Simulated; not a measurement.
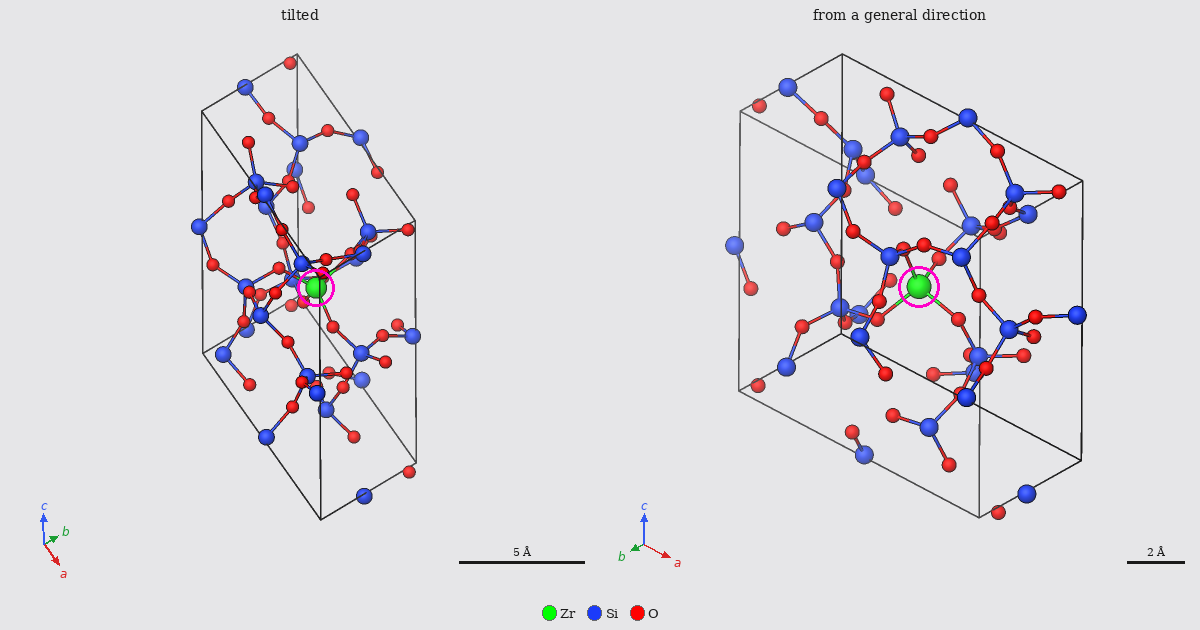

Ball-and-stick drawing of the structure, looking slightly off an axis and from a general direction. The supercell is drawn as a box. The host is SiO2, in a cell of 48 sites, and the cell carries a charge of +1. A ring marks the defect's site.

What imperfection does the supercell contain?

Answer. Zirconium on a silicon site (a substitutional impurity). It is bonded to four O in a tetrahedral arrangement at about 2.0 Å.

Calculation details: DFT PBE, scalar-relativistic, plane waves, PAW; 420 eV cutoff, 2×2×2 k-mesh, Gaussian smearing of 0.01 eV, collinear spins.

Does the calculation give a net moment?

Answer. Yes, a net moment of 1.0 μB per cell in this solution, though bands are partly filled on the k-mesh, so it needn't be a moment of the defect.

The atoms were relaxed in the host's cell with DFT PBE, scalar-relativistic, plane waves, PAW.

Run time: the PBE relaxation behind this (48 atoms in its input) took 32 min (wall time) on 4 threads of Arm Neoverse V1, with a peak memory of 2.9 GiB. The machine was shared, and the program was a development build.
